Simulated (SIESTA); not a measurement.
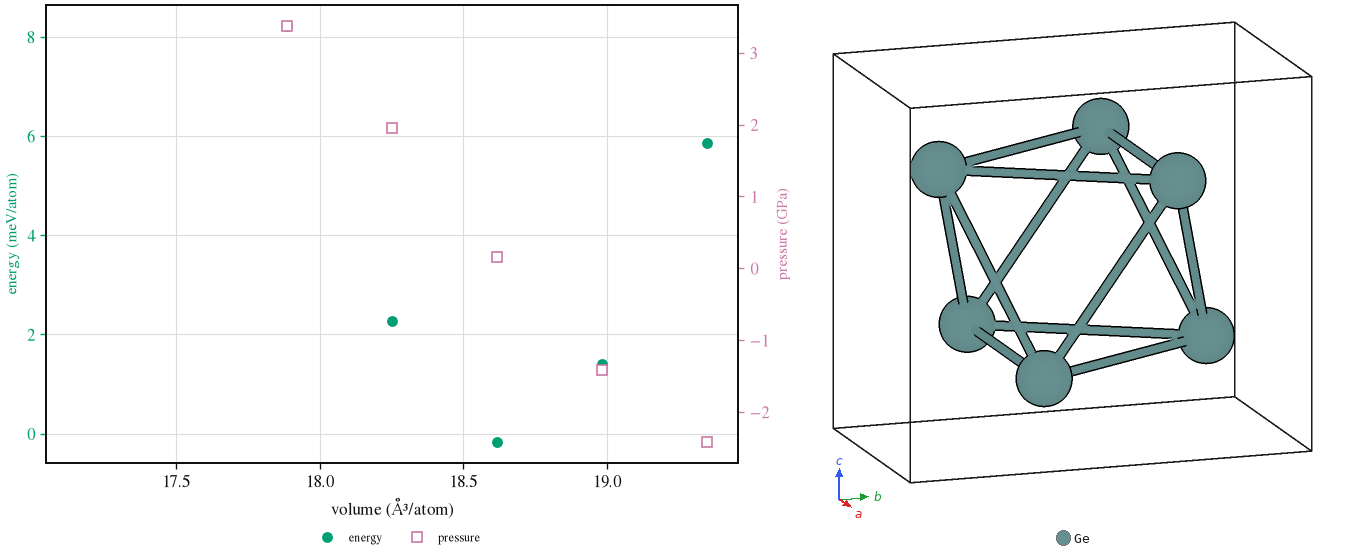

Plotted: energy and pressure against volume for Ge, space group Cmcm (No. 63). The conventional cell is drawn beside the plot.

The given structure:
```yaml
crystal:
  lattice:
    - [1.48805, -2.59469, 0.00000]
    - [1.48805, 2.59469, 0.00000]
    - [0.00000, 0.00000, 4.72760]
  atoms:
    - { symbol: Ge, position: [0.33345, 0.66655, 0.25000] }
    - { symbol: Ge, position: [0.66655, 0.33345, 0.75000] }
```

Computed with SIESTA 5.4.2: DFT in numerical atomic orbitals with pseudopotentials, no spin polarisation; energies at scaled volumes of the given cell, shape and fractions fixed, counted from the fit's minimum, third-order Birch-Murnaghan fit. Level: PBEsol.

k mesh 10×10×6; occupations Fermi–Dirac; smearing width 0.05 eV; potentials PseudoDojo 0.4 standard, converted to PSML, two zetas on semicore shells; program settings basis DZP, mesh cutoff 800 Ry.

The points at volume 17.16 Å³/atom and 17.52 Å³/atom are left out of the plot. What values does the calculation give there?

```csv
volume (Å³/atom),energy (meV/atom),pressure (GPa)
17.16,32.61,7.69
17.52,17.89,5.24
```

Note: mulliken charges mean little with such far-reaching orbitals; the atomic fractions, and in a volume scan the shape, are frozen while scaling, which makes layered, chain and framework solids too stiff.

Timing: the PBEsol equation of state behind this (2 atoms in its input) needed 8.6 min (wall time) on one thread of Arm Neoverse V1. The host was shared, so the time is rough.
